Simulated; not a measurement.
System: Si, space group P6_3/mmc (No. 194).

Starting cell:
```
CELL_PARAMETERS angstrom
2.66558 0.00000 0.00000
-1.33279 2.30846 0.00000
0.00000 0.00000 4.50627
ATOMIC_POSITIONS crystal
Si 0.33333 0.66667 0.25000
Si 0.66667 0.33333 0.75000
```

Method: homogeneous strain of a crystal along one Voigt pattern with engineering shear, fractional coordinates fixed, by plane-wave density functional theory with PAW datasets, free energies less that of the undisturbed cell; scalar-relativistic. Level: PBE with D3(BJ), no spin polarisation.

wave cutoff 420 eV; k mesh 21×21×10; occupations Gaussian; smearing width 0.15 eV; k shift (0, 0, 0) (mesh steps); start as given; strain pattern (1, 1, 0, 0, 0, 0) (xx yy zz yz xz xy with engineering shear).

Describe the result: the energy change and tensile stress summed over the strain pattern against strain. The strain takes the values −0.1000, −0.0750, −0.0500, −0.0250, 0.0000, 0.0250, 0.0500, 0.0750, 0.0875, 0.1000.

The energy rises on both sides of the starting structure, which is therefore the lowest of these points. The energy change is 228 meV/atom at strain −0.1000 and 164 meV/atom at 0.1000; the lowest computed point is at strain 0.0000 (0 meV/atom). The tensile stress summed over the strain pattern rises from −80 GPa at strain −0.1000 to 26 GPa at 0.1000, and changes sign near −0.010. The slope of tensile stress is 397 GPa.

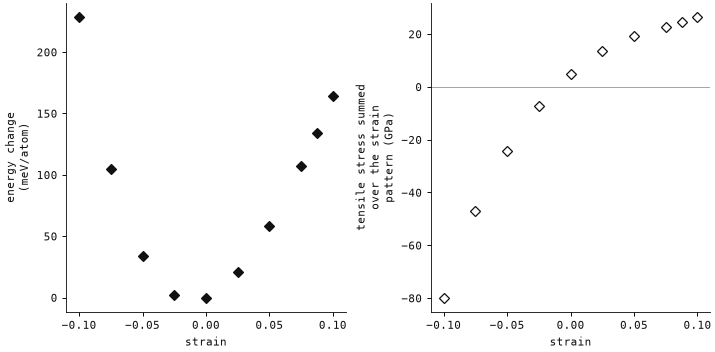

Note: reference crystal is not relaxed.

Run times: 10 of the runs behind this (PBE+D3(BJ) single point; inputs of 2 atoms) took 1.9 to 2.6 s of wall time each (median 2.2 s), on one thread (processor not recorded). The program was a development build.
